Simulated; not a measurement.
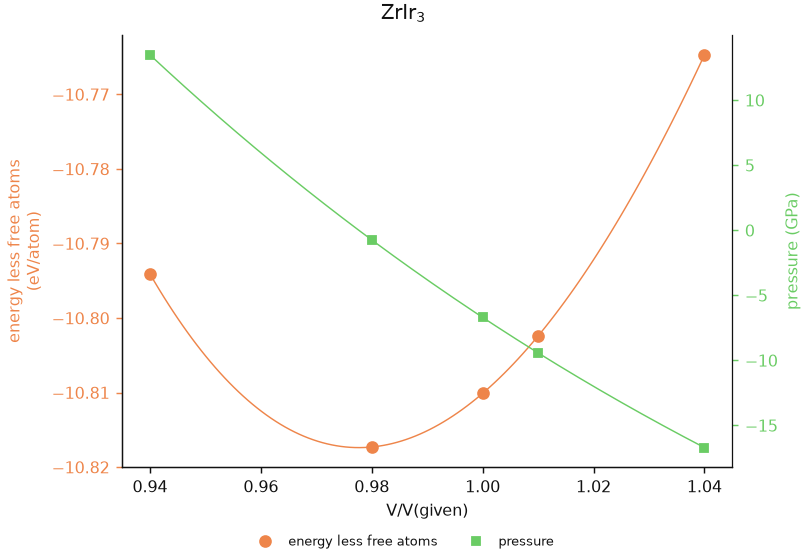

The figure shows the energy less free atoms and pressure against V/V(given) for ZrIr₃, space group Pm-3m (No. 221).

Cell as given: a = 3.940 Å, b = 3.940 Å, c = 3.940 Å, α = 90.00°, β = 90.00°, γ = 90.00°; 4 atoms.

Method: periodic Kohn-Sham DFT of a crystal at fixed atoms, scaled to the stated factor times the given cell; pressure positive in compression, energy less spherical unpolarised free atoms. Level: LDA.

- method: all-electron LAPW
- relativity: scalar
- k mesh: 9×9×9
- occupations: Fermi–Dirac
- smearing width: 0.03 eV
- basis error target: 1 (meV/atom)
- nucleus: Gaussian

V(given) is 15.29 Å³/atom.

Tabulate the plotted points.

| V/V(given) | energy less free atoms (eV/atom) | pressure (GPa) |
| --- | --- | --- |
| 0.94 | −10.7941 | 13.5 |
| 0.98 | −10.8173 | −0.7 |
| 1.00 | −10.8101 | −6.7 |
| 1.01 | −10.8024 | −9.4 |
| 1.04 | −10.7647 | −16.7 |

Limits of the calculation: no spin-orbit coupling on heavy atoms.

Timing: 5 timed runs behind this (inputs of 4 atoms) took 1.8 to 2.8 min of wall time each (median 1.9 min), on one thread of Arm Neoverse V2. The hosts were shared, so the times are rough. The program was a development build.
